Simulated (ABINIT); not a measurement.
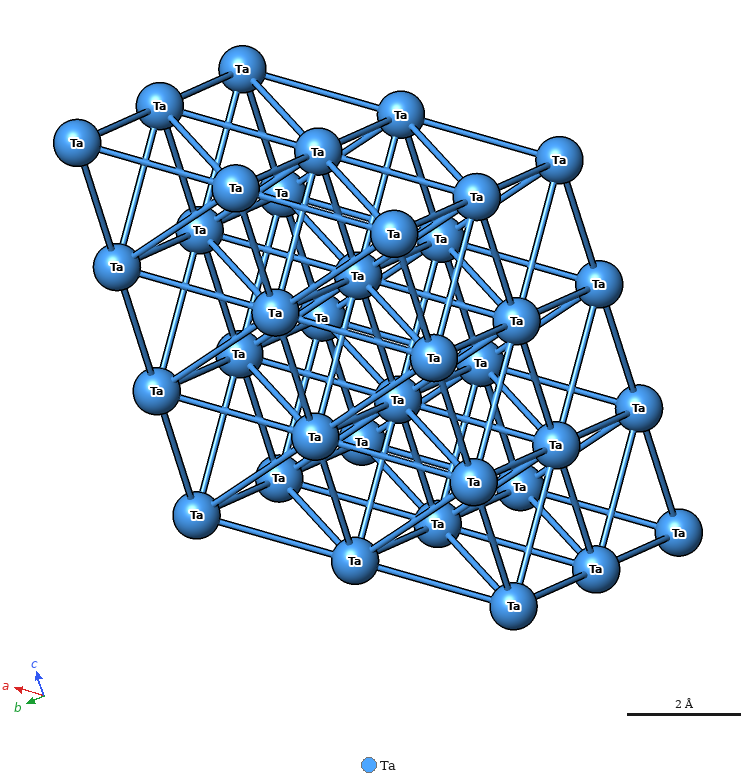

Fig. 1: The structure as given in the input (ball-and-stick view of the reduced cell, repeated 2 × 2 × 3, seen at an oblique angle). An atom can appear more than once, as a periodic image. Near neighbours in the periodic cell (some may lie outside the picture): Ta has 12 Ta at 2.95 to 3.03 Å.

# Run report: Ta, single-point calculation

- system: Ta (P-1, 1 atom in the cell)
- method: Kohn-Sham DFT of a periodic cell, PBEsol, PseudoDojo NC SR PBEsol v0.4.1 standard, no spin polarisation (ABINIT 10.8.3)

The structure derives from an entry of the Crystallography Open Database.

What the program printed
```
.Version 10.8.3 of ABINIT
 Symmetries : space group P-1 (#  2); Bravais aP (primitive triclinic)
================================================================================
 Values of the parameters that define the memory need of the present run
     intxc =       0    ionmov =       0      iscf =       7    lmnmax =       8
     lnmax =       8     mgfft =      30  mpssoang =       4    mqgrid =    3001
     natom =       1  nloc_mem =       1    nspden =       1   nspinor =       1
    nsppol =       1      nsym =       2    n1xccc =    2501    ntypat =       1
    occopt =       3   xclevel =       2
       mpw =         961          nfft =       27000          nkpt =         666
================================================================================
================================================================================

--------------------------------------------------------------------------------
------------- Echo of variables that govern the present computation ------------
--------------------------------------------------------------------------------
 -outvars: echo values of preprocessed input variables --------
            acell      1.0000000000E+00  1.0000000000E+00  1.0000000000E+00 Bohr
              amu      1.80947900E+02
          chkprim           0
      chksymtnons           0
             ecut      2.90000000E+01 Hartree
                       outvar_i_n : Printing only first  50 k-points.
              ixc     -116133
                       outvar_i_n : Printing only first  50 k-points.
         kptrlatt       11    0    0      0   11    0      0    0   11
          kptrlen      6.12209257E+01
            natom           1
            nband          11
            ngfft          30      30      30
             nkpt         666
            nstep         100
             nsym           2
           ntypat           1
                       prtocc : prtvol=0, do not print more k-points.
           occopt           3
        prtebands           0
           prteig           0
           prtelf           1
           prtpot           1
         prtvclmb           1
           prtvha           1
            prtwf           0
            rprim     -8.6441742100E-02  3.9823105693E+00  3.9679694377E+00
                       3.9585340352E+00 -6.8219113100E-02  3.9497449190E+00
                       3.9325389626E+00  3.9380928677E+00 -4.2224040500E-02
          spgroup           2
           tolsym      1.00000000E-06
           tolvrs      1.00000000E-10
           tsmear      1.83747000E-03 Hartree
            typat      1
                       outvars : Printing only first  50 k-points.
           xangst     -8.9245202138E-03  9.1757090542E-04  1.9913903005E-02
            xcart     -1.6864899009E-02  1.7339577123E-03  3.7631822778E-02
             xred      6.9900000000E-03  2.4350000000E-03 -6.5860000000E-03
            znucl       73.00000

================================================================================

 chkinp: Checking input parameters for consistency.

================================================================================
== DATASET  1 ==================================================================

--- !DatasetInfo
iteration_state: {dtset: 1, }
dimensions: {natom: 1, nkpt: 666, mband: 11, nsppol: 1, nspinor: 1, nspden: 1, mpw: 961, }
cutoff_energies: {ecut:  29.0, pawecutdg:  -1.0, }
electrons: {nelect:   1.30000000E+01, charge:   0.00000000E+00, occopt:   3.00000000E+00, tsmear:   1.83747000E-03, }
meta: {optdriver: 0, ionmov: 0, optcell: 0, iscf: 7, paral_kgb: 0, }
...

 Real(R)+Recip(G) space primitive vectors, cartesian coordinates (Bohr,Bohr^-1):
 R(1)= -0.0864417  3.9823106  3.9679694  G(1)= -0.1226594  0.1238274  0.1250710
 R(2)=  3.9585340 -0.0682191  3.9497449  G(2)=  0.1245744 -0.1230455  0.1262041
 R(3)=  3.9325390  3.9380929 -0.0422240  G(3)=  0.1261946  0.1265808 -0.1242891
 Unit cell volume ucvol=  1.2678675E+02 bohr^3
 Angles (23,13,12)=  6.09114530E+01  6.09899524E+01  6.13848935E+01 degrees

 getcut: wavevector=  0.0000  0.0000  0.0000  ngfft=  30  30  30
         ecut(hartree)=     29.000   => boxcut(ratio)=   2.20140

 getcut : COMMENT -
  Note that boxcut > 2.2 ; recall that boxcut=Gcut(box)/Gcut(sphere) = 2
  is sufficient for exact treatment of convolution.
  Such a large boxcut is a waste : you could raise ecut
  e.g. ecut=   35.134584 Hartrees makes boxcut=2

--- Pseudopotential description ------------------------------------------------
- pspini: atom type   1  psp file is ./Ta.upf
12 -116133 3 -1 1432                          pspcod,pspxc,lmax,lloc,mmax
     nproj     2     2     2     2

   2.82201481E+02                                ecore*ucvol(ha*bohr**3)
--------------------------------------------------------------------------------

================================================================================

--- !BeginCycle
iteration_state: {dtset: 1, }
solver: {iscf: 7, nstep: 100, nline: 4, wfoptalg: 0, }
tolerances: {tolvrs: 1.00E-10, }
...

     iter   Etot(hartree)      deltaE(h)  residm     vres2
 ETOT  1  -65.051983316800    -6.505E+01 2.330E-01 2.212E+01
 ETOT  2  -65.071001978973    -1.902E-02 3.408E-02 1.423E+00
 ETOT  3  -65.071294505581    -2.925E-04 3.101E-03 3.463E-04
 ETOT  4  -65.071294628496    -1.229E-07 2.304E-03 5.791E-06
 ETOT  5  -65.071294629595    -1.099E-09 2.203E-03 1.404E-07
 ETOT  6  -65.071294629634    -3.890E-11 9.832E-04 1.689E-09
 ETOT  7  -65.071294629634    -1.421E-13 2.092E-03 4.269E-12

 At SCF step    7       vres2   =  4.27E-12 < tolvrs=  1.00E-10 =>converged.

 Compute ELF
--------------------------------------------------------------------------------

 Compute kinetic energy density

 Compute gradient of the electron density
 Electron Localization Function (ELF) [min:0;max:1]
)     Maximum=    8.4540E-01  at reduced coord.    0.2333    0.9333    0.9333
)     Minimum=    3.7532E-03  at reduced coord.    0.0000    0.0000    0.0000
   Integrated=    4.8496E+01

--------------------------------------------------------------------------------
 End of ELF section

 Cartesian components of stress tensor (hartree/bohr^3)
  sigma(1 1)=  1.83472664E-04  sigma(3 2)= -2.26305101E-05
  sigma(2 2)=  1.78703372E-04  sigma(3 1)= -3.40042226E-05
  sigma(3 3)=  2.08887559E-04  sigma(2 1)= -5.36180310E-05

--- !ResultsGS
iteration_state: {dtset: 1, }
comment   : Summary of ground state results
lattice_vectors:
- [ -0.0864417,   3.9823106,   3.9679694, ]
- [  3.9585340,  -0.0682191,   3.9497449, ]
- [  3.9325390,   3.9380929,  -0.0422240, ]
lattice_lengths: [   5.62237,    5.59242,    5.56554, ]
lattice_angles: [ 60.911,  60.990,  61.385, ] # degrees, (23, 13, 12)
lattice_volume:   1.2678675E+02
convergence: {deltae: -1.421E-13, res2:  4.269E-12, residm:  2.092E-03, diffor: null, }
etotal    :  -6.50712946E+01
entropy   :   0.00000000E+00
fermie    :   4.82609298E-01
cartesian_stress_tensor: # hartree/bohr^3
- [  1.83472664E-04,  -5.36180310E-05,  -3.40042226E-05, ]
- [ -5.36180310E-05,   1.78703372E-04,  -2.26305101E-05, ]
- [ -3.40042226E-05,  -2.26305101E-05,   2.08887559E-04, ]
pressure_GPa:  -5.6004E+00
xred      :
- [  6.9900E-03,   2.4350E-03,  -6.5860E-03, Ta]
cartesian_forces: # hartree/bohr
- [ -0.00000000E+00,  -0.00000000E+00,  -0.00000000E+00, ]
force_length_stats: {min:   0.00000000E+00, max:   0.00000000E+00, mean:   0.00000000E+00, }
...

 Integrated electronic density in atomic spheres:
 ------------------------------------------------
 Atom  Sphere_radius  Integrated_density
    1        2.00000          9.21179115
================================================================================

 ----iterations are completed or convergence reached----

 Mean square residual over all n,k,spin=   56.547E-08; max=  20.921E-04
 reduced coordinates (array xred) for    1 atoms
       0.006990000000      0.002435000000     -0.006586000000
 rms dE/dt=  0.0000E+00; max dE/dt=  0.0000E+00; dE/dt below (all hartree)
    1       0.000000000000      0.000000000000      0.000000000000

 cartesian coordinates (angstrom) at end:
    1     -0.00892452021382     0.00091757090542     0.01991390300536

 cartesian forces (hartree/bohr) at end:
    1     -0.00000000000000    -0.00000000000000    -0.00000000000000
 frms,max,avg= 0.0000000E+00 0.0000000E+00   0.000E+00  0.000E+00  0.000E+00 h/b

 cartesian forces (eV/Angstrom) at end:
    1     -0.00000000000000    -0.00000000000000    -0.00000000000000
 frms,max,avg= 0.0000000E+00 0.0000000E+00   0.000E+00  0.000E+00  0.000E+00 e/A
 length scales=  1.000000000000  1.000000000000  1.000000000000 bohr
              =  0.529177210544  0.529177210544  0.529177210544 angstroms
 Fermi (or HOMO) energy (hartree) =   0.48261   Average Vxc (hartree)=  -0.47797
 Eigenvalues (hartree) for nkpt= 666  k points:
 kpt#   1, nband= 11, wtk=  0.00075, kpt=  0.0000  0.0000  0.0000 (reduced coord)
  -2.00210   -0.75259   -0.75162   -0.74991    0.18363    0.48863    0.49656    0.50935
   0.60766    0.60979    0.92892
      occupation numbers for kpt#   1
   2.00000    2.00000    2.00000    2.00000    2.00000    0.07268    0.00101    0.00000
   0.00000    0.00000    0.00000
 prteigrs : prtvol=0 or 1, do not print more k-points.

--- !EnergyTerms
iteration_state     : {dtset: 1, }
comment             : Components of total free energy in Hartree
kinetic             :  1.70753037106392E+01
hartree             :  7.57438493482077E+00
xc                  : -1.46753442951428E+01
Ewald energy        : -4.85763309571474E+01
psp_core            :  2.22579634684800E+00
local_psp           : -3.32458232669565E+01
non_local_psp       :  4.55116902937243E+00
internal            : -6.50708444975664E+01
'-kT*entropy'       : -4.50132067538985E-04
total_energy        : -6.50712946296340E+01
total_energy_eV     : -1.77068013169300E+03
band_energy         : -6.62263804771594E+00
...

 Cartesian components of stress tensor (hartree/bohr^3)
  sigma(1 1)=  1.83472664E-04  sigma(3 2)= -2.26305101E-05
  sigma(2 2)=  1.78703372E-04  sigma(3 1)= -3.40042226E-05
  sigma(3 3)=  2.08887559E-04  sigma(2 1)= -5.36180310E-05

-Cartesian components of stress tensor (GPa)         [Pressure= -5.6004E+00 GPa]
- sigma(1 1)=  5.39795215E+00  sigma(3 2)= -6.65812595E-01
- sigma(2 2)=  5.25763473E+00  sigma(3 1)= -1.00043877E+00
- sigma(3 3)=  6.14568416E+00  sigma(2 1)= -1.57749694E+00

== END DATASET(S) ==============================================================
================================================================================

 -outvars: echo values of variables after computation  --------
            acell      1.0000000000E+00  1.0000000000E+00  1.0000000000E+00 Bohr
           etotal     -6.5071294630E+01
            fcart     -0.0000000000E+00 -0.0000000000E+00 -0.0000000000E+00
            rprim     -8.6441742100E-02  3.9823105693E+00  3.9679694377E+00
                       3.9585340352E+00 -6.8219113100E-02  3.9497449190E+00
                       3.9325389626E+00  3.9380928677E+00 -4.2224040500E-02
           strten      1.8347266444E-04  1.7870337236E-04  2.0888755868E-04
                      -2.2630510138E-05 -3.4004222585E-05 -5.3618031043E-05
           xangst     -8.9245202138E-03  9.1757090542E-04  1.9913903005E-02
             xred      6.9900000000E-03  2.4350000000E-03 -6.5860000000E-03
 Calculation completed.
```

This output came from the following input.

Input file
```
# Pseudopotentials
pp_dirpath "./"
pseudos "Ta.upf"

# Structure
acell 3*1.0
rprim
    -0.0864417421     3.9823105693     3.9679694377
     3.9585340352    -0.0682191131     3.9497449190
     3.9325389626     3.9380928677    -0.0422240405
ntypat 1
znucl 73
natom 1
typat 1
xred
     0.0069900000     0.0024350000    -0.0065860000
chkprim 0
chksymtnons 0
tolsym 1.0e-6

# Plane-wave basis
ecut 29.0

# k points
kptopt 1
ngkpt 11 11 11
nshiftk 1
shiftk 0.0 0.0 0.0

# Exchange and correlation
ixc -116133

# Bands and occupations
nband 11
occopt 3
tsmear 0.00183747

# SCF cycle
nstep 100
tolvrs 1.0e-10

# Output
iomode 3
prtwf 0
prteig 0
prtebands 0
prtden 1
prtvha 1
prtvclmb 1
prtpot 1
prtelf 1
```

Run as:
```bash
abinit run.abi > log 2>&1
```

Key numbers

| quantity | value |
| --- | --- |
| outcome | converged |
| space group (tolerance 0.01 Å) | P-1 (2) |
| electrons treated | 13 |
| free energy | −1770.6801 eV |
| Fermi energy | 13.132 eV |
| gap on the k-point mesh | none (metallic) |
| pressure | −5.60 GPa |
| largest force (length of the vector) | under 0.001 eV/Å |
| hardware | 1 thread of Arm Neoverse V1, 24 GiB of memory available, shared host |
| wall time | 3 min |
| peak memory | 0.17 GiB |

Remarks

Spin–orbit coupling is left out, which matters for Ta. The cell is under a tension of 5.6 GPa at this level, so it is not at its equilibrium volume.
